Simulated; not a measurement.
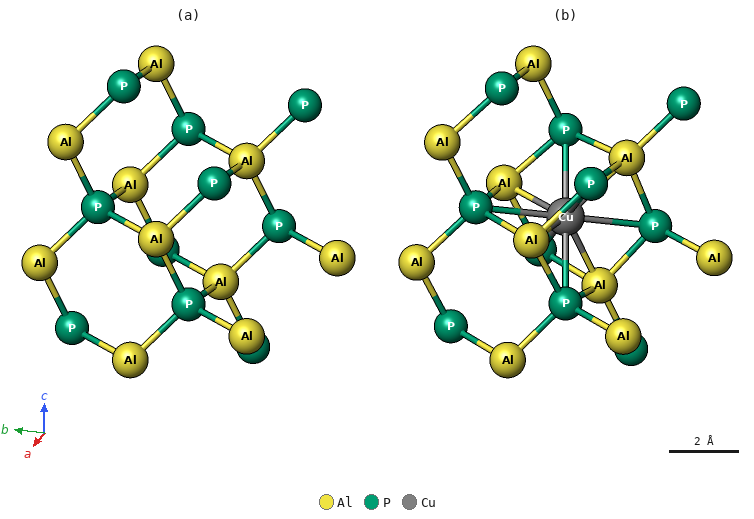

Left: perfect AlP. Right: the same region with one point defect, after relaxing the atoms in a supercell of 32 sites. The picture is a ball-and-stick view of the atoms within 6.0 Å of one point, in a slice 5.0 Å thick across the line of sight, seen from a free direction.

Level of theory: DFT PBE, scalar-relativistic, plane waves, PAW. Set-up: plane-wave cutoff 420 eV; k-point mesh 2 × 2 × 2; occupations gaussian; smearing width 0.01 eV; mesh shifted by (0.5, 0.5, 0.5); collinear spin. The cell is small and the k-mesh coarse, so the numbers are rough. A uniform background neutralises the charged cell. The axes drawn are those of the host's conventional cell.

What kind of defect was made?

An extra copper atom is put between the host's atoms (an interstitial).

The charge state of the cell is +1.

How does the lattice respond?

The Cu atom starts with 4 Al at 2.38 Å, 6 P at 2.75 Å around its place and ends with 4 Al at 2.51 Å, 6 P at 2.73 Å. Of the host's atoms, an aluminium atom moves furthest from its site, by 0.13 Å. The cell ends without a net magnetic moment.

Wall time of the runs, where recorded: PBE single point (32 atoms), 3.9 s; PBE relaxation (33 atoms), 52 s. They ran on 4 threads of Arm Neoverse V1. The times give a sense of scale, and aren't a controlled comparison. The machines were shared, and the program was a development build.
